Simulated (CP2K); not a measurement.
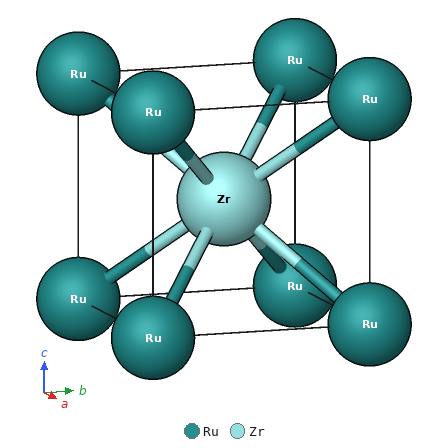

System: ZrRu, space group Pm-3m (No. 221). The picture shows the conventional cell.

Starting cell:
```cif
data_structure
_symmetry_space_group_name_H-M 'P 1'
_symmetry_Int_Tables_number 1
_cell_length_a 3.2530
_cell_length_b 3.2530
_cell_length_c 3.2530
_cell_angle_alpha 90.000
_cell_angle_beta 90.000
_cell_angle_gamma 90.000
_cell_volume 34.42
loop_
_atom_site_label
_atom_site_type_symbol
_atom_site_fract_x
_atom_site_fract_y
_atom_site_fract_z
_atom_site_occupancy
Ru1 Ru 0.00000 0.00000 0.00000 1
Zr1 Zr 0.50000 0.50000 0.50000 1
```

How it was computed, with CP2K 2026.2: DFT in Gaussian orbitals with a plane-wave density, no spin polarisation; energies at scaled volumes of the given cell, shape and fractions fixed, counted from the fit's minimum, third-order Birch-Murnaghan fit. Level: PBE.

- k mesh: 8×8×8
- occupations: Fermi–Dirac
- smearing width: 0.05 eV
- potentials: GTH PBE with UZH TZVP basis
- density cutoff: 6123 eV
- program settings: ngrids 5, rel cutoff ry 60, cutoff ry 450, basis sets Ru TZVP-MOLOPT-PBE-GTH-q16, basis sets Zr TZVP-MOLOPT-PBE-GTH-q12

What does the calculation give for the energy and pressure against volume? The volume takes the values 16.18, 16.52, 16.87, 17.21, 17.56, 17.90, 18.24 Å³/atom.

A third-order Birch–Murnaghan fit gives V0 = 17.61 Å³/atom, B0 = 180 GPa and B′ = 4.3. The energy is 76.46 meV/atom at volume 16.18 Å³/atom and 11.99 meV/atom at 18.24 Å³/atom; the lowest computed point is at volume 17.56 Å³/atom (0.10 meV/atom), and no other minimum shows. The pressure falls from 18.43 GPa at volume 16.18 Å³/atom to −5.89 GPa at 18.24 Å³/atom, and changes sign near 17.61 Å³/atom.

| volume (Å³/atom) | energy (meV/atom) | pressure (GPa) |
| --- | --- | --- |
| 16.18 | 76.46 | 18.43 |
| 16.52 | 42.54 | 13.24 |
| 16.87 | 19.19 | 8.58 |
| 17.21 | 5.36 | 4.37 |
| 17.56 | 0.10 | 0.58 |
| 17.90 | 2.57 | −2.82 |
| 18.24 | 11.99 | −5.89 |

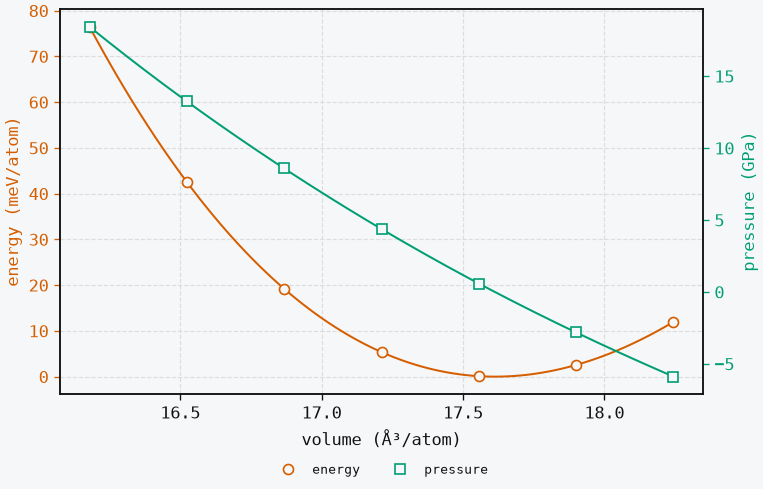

The PBE equation of state behind this (2 atoms in its input) took 12 min on one thread of Arm Neoverse V1. The host was shared with other jobs.
